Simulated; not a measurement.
# Single-point calculation of TiAl

TiAl (2 atoms in the cell), computed with DFT PBEsol, scalar-relativistic, plane waves, PAW, no spin polarisation.

The structure derives from a Materials Project entry. It belongs to a series of runs on one base structure; here: ratio of the length along [111] to the lengths across it x 1.41, volume and fractional coordinates fixed.

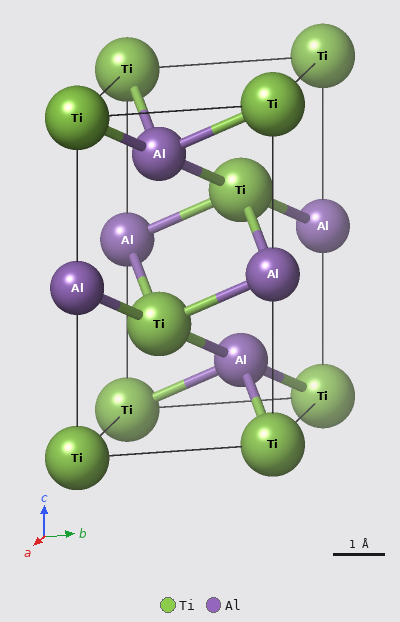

Figure 1. The structure as given in the input (ball-and-stick view of the cell 3 times as large as that of the calculation, set on its symmetry axes, seen slightly off an axis). An atom can appear more than once, as a periodic image.

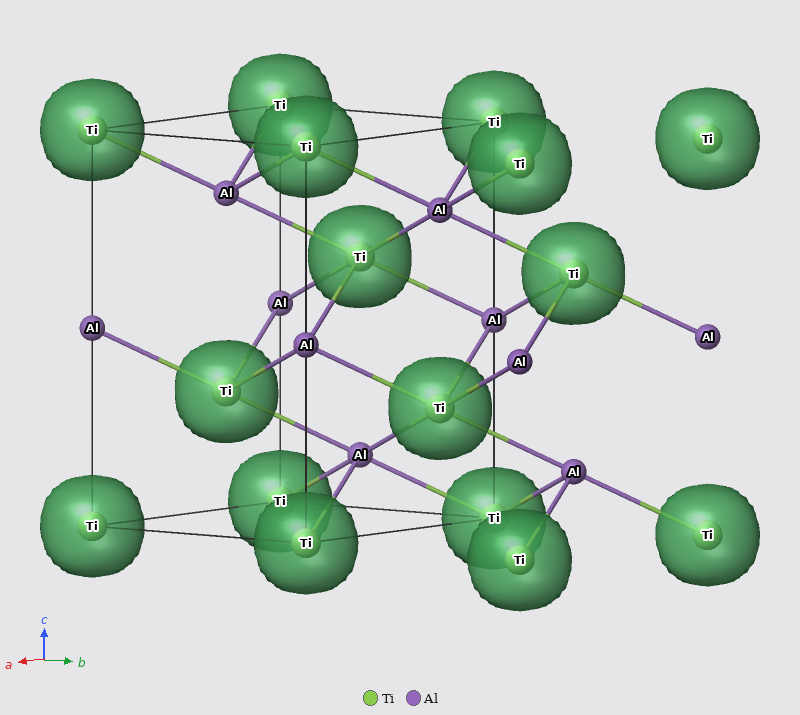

Figure 2. Isosurface of the valence charge density (pseudo) at 0.6 e/Å³ (green), seen at an oblique angle. Sticks mark near contacts. The outline is the cell set on symmetry axes. At this value the density breaks into separate islands; it holds about 60 % of the electrons treated as valence (semicore included). It is pinched off along the Ti–Al (2.59 Å) contacts. On the grid the lowest density along these lines, outside the cores, is 0.25 e/Å³ (Ti–Al, 2.59 Å). In a PAW calculation such maps are meaningful between the atoms, not at the nuclei.

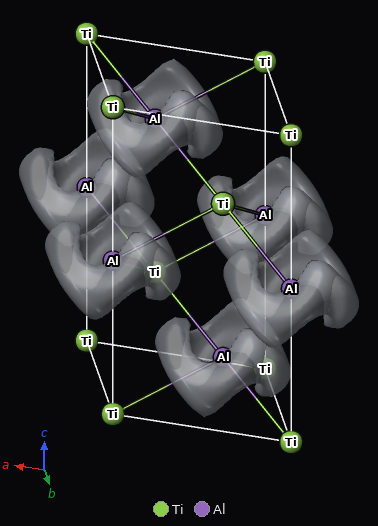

Figure 3. Isosurface of the ELF at 0.65 (grey), seen at an oblique angle. Only the valence region is drawn (cores and ρ < 0.01 e/Å³ removed). Sticks mark near contacts. The outline is the cell set on symmetry axes. Profiles from the grid: Ti–Al (2.59 Å): the ELF is about 0.30 at the midpoint; no shared electron pair.

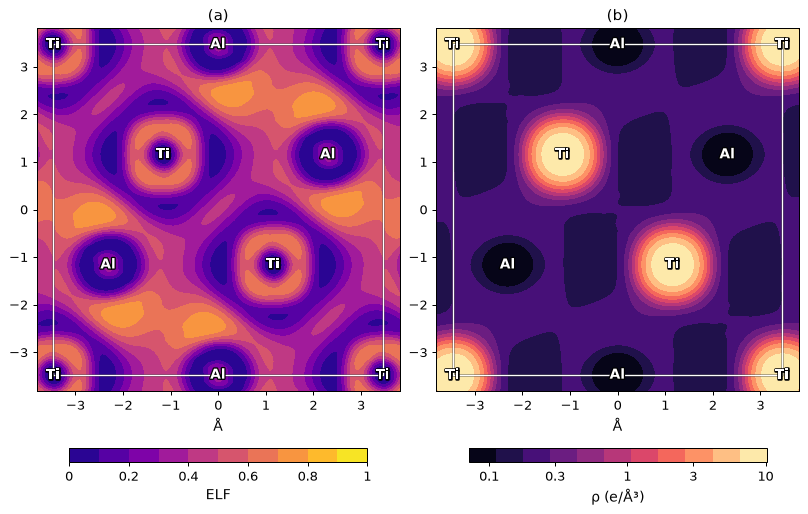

Figure 4. (a) electron localisation function; (b) valence electron density on the (110) plane of the conventional cell. Atoms in the plane: Ti and Al. Ti–Al (2.59 Å): ρ at the midpoint is about 0.26 e/Å³; the ELF is about 0.30 at the midpoint; no localised pair between them. Away from the nuclei the density in this plane falls to 0.13 e/Å³ at its lowest. The strong features right at Ti lie inside the PAW spheres (semicore, d or f shells) and say nothing about bonding.

The input that produced these results follows, with the program's output.

The input
```yaml
crystal:
  lattice:
    - [3.2224982572, 0.3874558022, 0.3874558022]
    - [0.3874558022, 3.2224982572, 0.3874558022]
    - [0.3874558022, 0.3874558022, 3.2224982572]
  atoms:
    - { symbol: Ti, position: [0.0, 0.0, 0.0] }
    - { symbol: Al, position: [0.5, 0.5, 0.5] }
basis:
  ecutwfc: 420
kpoints:
  mp_grid: { grid: [16, 16, 16] }
hamiltonian:
  xc: pbesol
scf:
  occupations: { method: gaussian, width: 0.15 }
output:
  forces: true
  stress: true
  eigenvalues: true
  write_density: true
  write_potential: true
  elf: true
  volumetric_format: npy
```

Run as:
```bash
dft run input.yaml --threads 1 --pin off --max-ram 2560MiB --backend cpu --events-out ev --progress --plain --runs-dir out
```

Output
```
Engine: dft, x86_64-unknown-linux-gnu
Pseudopotentials: kind: paw
Pseudopotential: Ti, paw, valence charge 12, recommended cutoff 420 eV (normal), Ti.paw
Pseudopotential: Al, paw, valence charge 3, recommended cutoff 420 eV (normal), Al.paw
Functional definition: PBEsol
  exchange = pbesol_x
  correlation = pbesol_c
Crystal: 2 atoms, lattice volume = 32.129 Å³
Basis set: ecut = 420 eV, 637 PW (Γ), exchange–correlation on 48×48×48 points (8 copies of the dense FFT grid, shifted against one another)
Bands: 12, of which v1, the nominal top of the filled ones, is band 8 counted from 1 (7 counted from 0)
Symmetry: 12 space group operations
Space group: R-3m (ITA 166), of the structure as read, at distance tolerance 3.2e-5 Å
k-points: 417 of 4096
Non-local potential: Ti, projectors of the file, l = 0: 3, l = 1: 2, l = 2: 3, l = 3: 1
Non-local potential: Al, projectors of the file, l = 0: 2, l = 1: 2, l = 2: 1
PAW form: soft (Blöchl's): semilocal exchange-correlation on the pseudo side does not see the compensation charge
PAW frozen core: Ti, regenerated for the run's functional, and the local potential with it (the file was generated under x = pbe(κ = 0.804, μ = 0.2195149727645171), c = pbe(β = 0.06672455060314922))
PAW frozen core: Al, regenerated for the run's functional, and the local potential with it (the file was generated under x = pbe(κ = 0.804, μ = 0.2195149727645171), c = pbe(β = 0.06672455060314922))
PAW one-centre angular grid: Ti, 590 points (default); XC on 64 Gauss nodes
PAW one-centre angular grid: Al, 110 points (default); XC on 64 Gauss nodes
Initial density: superposition of atomic densities (neutral atoms: chi_scale 0, normalization atom), corrected by the library's trained network
Initial wavefunctions: pseudopotential atomic-orbital guess
Functional: x = pbesol(κ = 0.804, μ = 0.12345679012345678), c = pbesol(β = 0.046)
SCF iter   1: F=—  HF=-2998.475402 eV  |F-HF|=—  |Δ(HF+E_count)|=         —  Δρ=5.83e-3  dr2=7.72e-3  ethr=1.77e-3  ⟨swp⟩=5.0  Hψ=25601  notcnv=0
preconditioner: auto → none  [metal: Δε(μ)=0.006 eV  Ē_g=5.260 eV  σ=0.150 eV  W_gap=0.02  n_scr=6 (ndim 8)  ℏωp=17.3 eV  f_vac=0.000  D(μ)=1.33/eV (n_scr^D=14)  sad-step TF]
SCF iter   2: F=—  HF=-2998.473848 eV  |F-HF|=—  |Δ(HF+E_count)|=   1.55e-3  Δρ=2.88e-3  dr2=1.89e-3  ethr=5.15e-5  ⟨swp⟩=1.0  Hψ=8340  notcnv=0
SCF iter   3: F=—  HF=-2998.473564 eV  |F-HF|=—  |Δ(HF+E_count)|=   2.85e-4  Δρ=1.96e-4  dr2=6.15e-6  ethr=1.26e-5  ⟨swp⟩=2.7  Hψ=7705  notcnv=0
SCF iter   4: F=—  HF=-2998.473579 eV  |F-HF|=—  |Δ(HF+E_count)|=   1.51e-5  Δρ=2.85e-5  dr2=1.50e-7  ethr=4.10e-8  ⟨swp⟩=2.6  Hψ=7853  notcnv=0
iter 5 did not close the SCF: its close was put off for the readings that it lacked (scf_convergence_deferred on its scf_iter line)
SCF iter   5: F=-2998.473579 eV  HF=-2998.473579 eV  |F-HF|=1.81e-9  |Δ(HF+E_count)|=   2.58e-8  Δρ=4.46e-6  dr2=5.18e-9  ethr=1.00e-9  ⟨swp⟩=2.1  Hψ=8035  notcnv=0
SCF iter   6: F=-2998.473579 eV  HF=-2998.473579 eV  |F-HF|=2.73e-12  |Δ(HF+E_count)|=  1.28e-10  Δρ=5.41e-7  dr2=7.22e-11  ethr=3.45e-11  ⟨swp⟩=4.6  Hψ=22141  notcnv=0
SCF 1 converged in 6 iterations: F = -2998.473579 eV  dr2 = 7.22e-11
  greatest PAW one-centre occupation: 0.999 electrons in one spin orbital (limit 2), on the Ti atom at site 0 (counted from 0), in its partial waves of l = 0
SCF converged after 6 iterations
Free energy (F): -2998.473579 eV
Harris-Foulkes:  -2998.473579 eV  (|F-HF|=2.73e-12)
Internal energy: -2998.458181 eV  (E = F + TS)
E sigma→0 (E₀):  -2998.465880 eV
Entropy (-TS):   -0.015398 eV (-7.699 meV/atom)
Fermi energy:    10.796394 eV
--- Per-component energies (eV) ---
  E_band       = -165.975541
  E_kinetic    = 297.234373
  E_local      = -1022.250521  (includes V_loc(G=0)·N_el)
  E_nonlocal   = 21.624860
  E_hartree    = 432.141201
  E_xc         = -136.870617
  E_vxc        = -151.597743  (∫ρ·V_xc dr)
  E_paw        = -1478.201454  (= ΣΔE_a)
  E_vpaw       = -175.268805  (= ΣTr[D̂ρ^β])
  E_aug_tail   = 0.000108  (compensation charges beyond the density's cutoff)
  E_ewald      = -1112.294655
  E_core_change = 0.158523  (= ΣΔE_core)
  E_smearing   = -0.015398  (= −TS)
  E_closure    = 0.000000  (closes the sum)
  Σ components = -2998.473579   (vs F -2998.473579, Δ=0.00e0)
--- Forces (eV/Å), atoms counted from 1 ---
  atom   1  Ti     0.00000000     0.00000000     0.00000000
  atom   2  Al     0.00000000    -0.00000000    -0.00000000
  max |Σ_I F_I| component: 1.97e-31 eV/Å
--- Stress (GPa, compression-positive) ---
        5.715429      -6.597038      -6.597038
       -6.597038       5.715429      -6.597038
       -6.597038      -6.597038       5.715429
  P = ⅓ Tr σ = 5.7154 GPa (57.154 kbar)
--- Band table (eV; the first three rows and the last of 417) ---
  k-point 0: bands = ["-45.5689", "-21.9698", "-21.9698", "-21.7716", "2.1517", "10.0710", "10.0710", "11.9949", "11.9949", "12.7258", "15.9001", "15.9001"]
  k-point 1: bands = ["-45.5685", "-21.9731", "-21.9696", "-21.7737", "2.2179", "10.0306", "10.0912", "11.9158", "11.9767", "12.7078", "15.7088", "16.0455"]
  k-point 2: bands = ["-45.5672", "-21.9826", "-21.9688", "-21.7792", "2.4150", "9.8848", "10.1426", "11.7265", "11.9346", "12.6700", "15.2058", "16.4346"]
  k-point 416: bands = ["-45.5379", "-22.0350", "-22.0350", "-21.9414", "7.2511", "8.7848", "8.7848", "9.1457", "13.4808", "13.4808", "15.3198", "15.4232"]
```

Key numbers

| quantity | value |
| --- | --- |
| outcome | converged |
| space group (tolerance 0.01 Å) | R-3m (166) |
| electrons treated | 15 |
| free energy | −2998.4736 eV |
| Fermi energy | 10.796 eV |
| gap on the k-point mesh | none (metallic) |
| pressure | 5.72 GPa |
| largest force (length of the vector) | under 0.001 eV/Å |
| hardware | 1 thread of AMD EPYC (Zen 5), 32 GiB of memory available, shared host |
| wall time | 3.6 s |
| peak memory | 0.47 GiB |

Remarks

The cell is under a pressure of 5.7 GPa at this level, so it is not at its volume of zero pressure.
